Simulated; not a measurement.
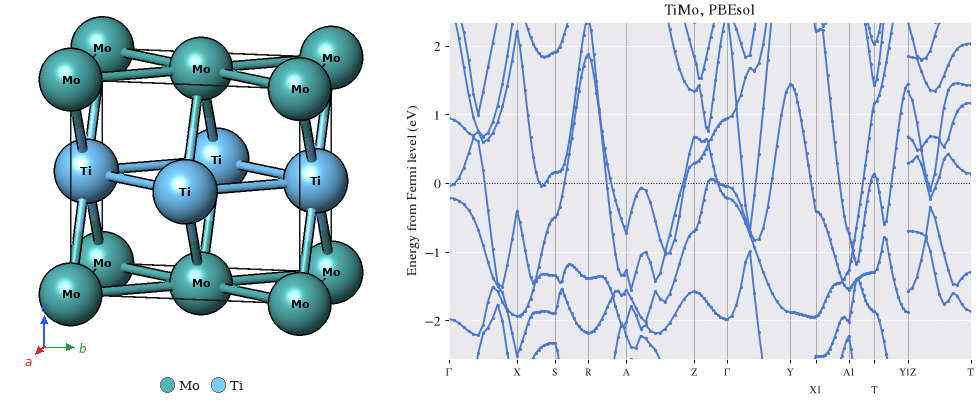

Band structure, beside the structure. Energies are counted from the Fermi level.

System: TiMo, space group Cmmm, 2 atoms in the primitive cell.

```cif
data_structure
_symmetry_space_group_name_H-M 'P 1'
_symmetry_Int_Tables_number 1
_cell_length_a 2.7341
_cell_length_b 2.7341
_cell_length_c 4.2507
_cell_angle_alpha 90.000
_cell_angle_beta 90.000
_cell_angle_gamma 111.952
_cell_volume 29.47
loop_
_atom_site_label
_atom_site_type_symbol
_atom_site_fract_x
_atom_site_fract_y
_atom_site_fract_z
_atom_site_occupancy
Mo1 Mo 0.00000 0.00000 0.00000 1
Ti1 Ti 0.50000 0.50000 0.50000 1
```

PBEsol, built-in PAW, no spin polarisation, no spin-orbit coupling, 9×9×5 k mesh, 420 eV cutoff, Fermi-Dirac smearing of 0.05 eV.

> Metal, semiconductor or insulator?

A metal: bands cross the Fermi level along this path.

> Which levels at Y lie nearest to the Fermi level?

At Y the nearest levels lie 1.88 eV below and 1.44 eV above the Fermi level.

The PAW data sets were made with another functional. The k mesh is thin for a metal, so its Fermi level is uncertain. The cell is under a strain of −4 % (biaxial). The cell is at 9 GPa in this functional. The cell comes from a database of computed structures, and whether it is the stable form of this composition wasn't checked. Bands are joined in order of energy, so crossings between the computed points show as kinks or gaps. In reduced coordinates of the cell that was run, X is (0.364, 0.364, 0), S is (0, 0.5, 0), R is (0, 0.5, 0.5), A is (0.364, 0.364, 0.5), Z is (0, 0, 0.5), Y is (−0.5, 0.5, 0), X1 is (−0.364, 0.636, 0), A1 is (−0.364, 0.636, 0.5) and T is (−0.5, 0.5, 0.5).

Cost: the PBEsol band structure behind this (2 atoms in its input) needed 2.7 s on 2 threads of Arm Neoverse V2, with a peak memory of 0.3 GiB. Command: `dft run input.yaml --threads 2 --pin off --max-ram 5632MiB --backend cpu --events-out ev --progress --plain --runs-dir out`. The host was shared with other jobs. The program was a development build.
